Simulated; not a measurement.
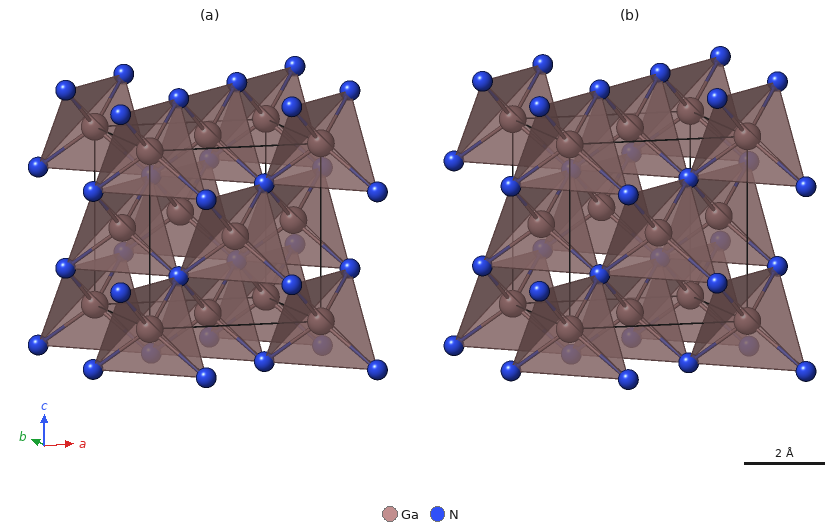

Left: a symmetric starting cell of GaN. Right: the same structure after one change, at the same scale. A polyhedral model of the conventional cell (4 times the calculation's cell), seen slightly off an axis. Lengths and directions refer to the drawn axes.

Level of theory: DFT PBEsol, scalar-relativistic, plane waves, PAW. Settings: plane-wave cutoff 420 eV; k-point mesh 10 × 10 × 10; occupations gaussian; smearing width 0.02 eV; no spin polarisation.

> Which change leads from the left to the right?

All lengths are scaled by +3.8 % (volume +11.7 %), the atoms keeping their fractional coordinates. No relaxation follows. The starting cell wasn't computed here and needn't be at equilibrium, so the pressure needn't be due to the change alone.

> What does the change do?

Among the bonded contacts that change: Ga–N 1.952 → 2.025 Å. The space group stays F-43m (No. 216). The pressure is −17.0 GPa (not all of it need come from the change, since the unchanged cell can be under pressure at this level too). All forces vanish by symmetry.

Timing: the PBEsol single point behind this (2 atoms in its input) took 4 s of wall time on one thread (processor not recorded). The command was `dft run input.yaml --threads 1 --pin off --max-ram 1331MiB --backend cpu --events-out ev --progress --plain --runs-dir out`. The program was a development build.
